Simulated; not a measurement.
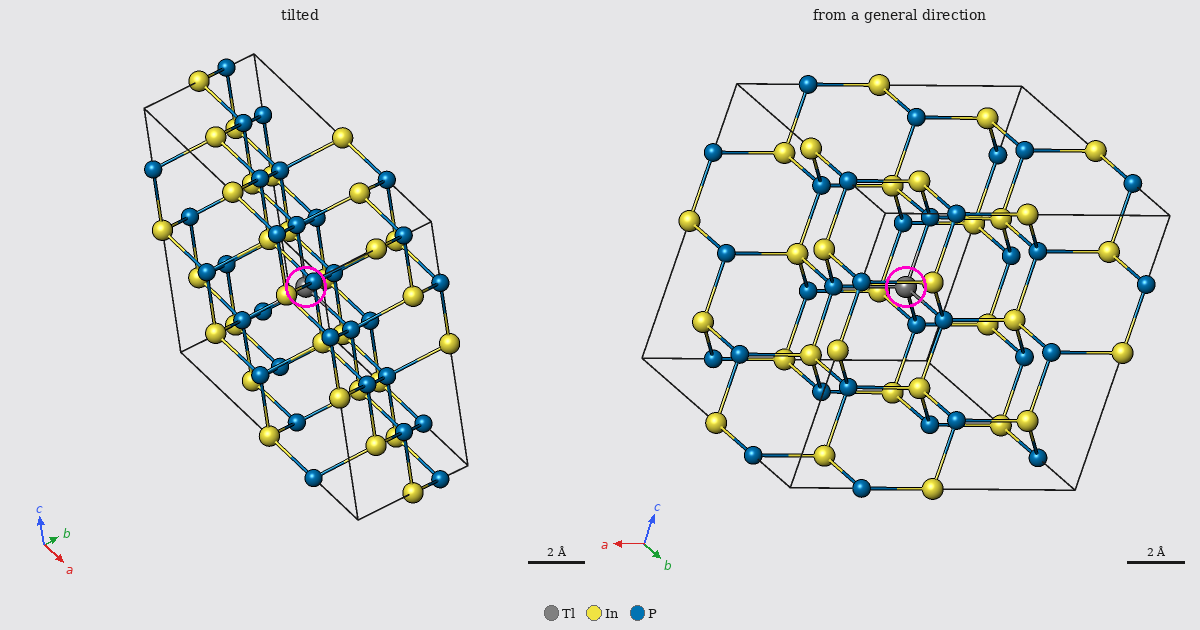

The crystal in a ball-and-stick representation, seen slightly off an axis and from a general direction. The frame is the supercell; atoms at its boundary are shown with their periodic copies. The host is InP, in a cell of 32 sites, and the cell is neutral. A ring marks the defect's site.

What defect is present?

Answer. Thallium on an indium site (a substitutional impurity). It is bonded to four P in a tetrahedral arrangement at about 2.6 Å.

The atoms were relaxed in the host's cell with DFT PBE, scalar-relativistic, plane waves, PAW.

The PBE relaxation behind this (32 atoms in its input) took 22 s of wall time on 4 threads of Intel Xeon 6975P-C (Granite Rapids), with a peak memory of 1.8 GiB. The machine was shared, and the program was a development build.
